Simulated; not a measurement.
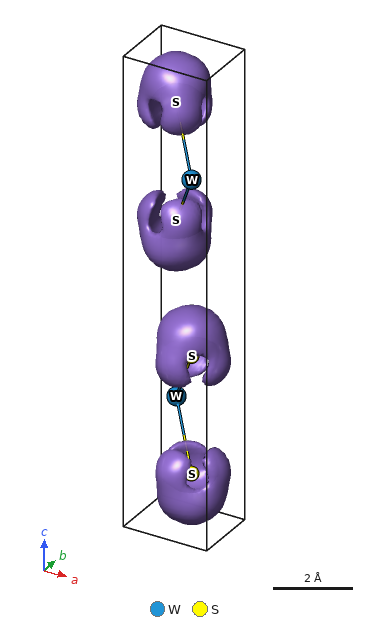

WS₂. Isosurface of the ELF at 0.8 (purple), seen slightly off an axis. Core shells and regions of very low density are left out. Sticks mark near contacts.

Space group P6₃/mmc; not relaxed (largest force 0.3 eV/Å); computed pressure about −2 GPa in this cell.

Level of theory: Kohn-Sham DFT of a periodic cell, PBE0, built-in PAW.

Core electrons are frozen (PAW), and the valence fields are smoothed inside the atomic spheres.

### Identify the bonds, lone pairs and shells in this picture.

At this value the surface marks out four regions wrapped around S (the valence shell of each), counted in one cell of 6 atoms. Any copies at cell faces, edges or corners count once. Profiles from the grid: W–S (2.41 Å): the ELF peaks at about 0.85 in the valence shell of S, 0.8 Å from its nucleus, and is about 0.50 at the midpoint.

Cost: a run of the PBE0 band structure behind this (6 atoms in its input) took 79 s on one NVIDIA H100 GPU, with 2 threads of AMD EPYC 7R13 (Zen 3). The host was shared with other jobs. The program was a development build.
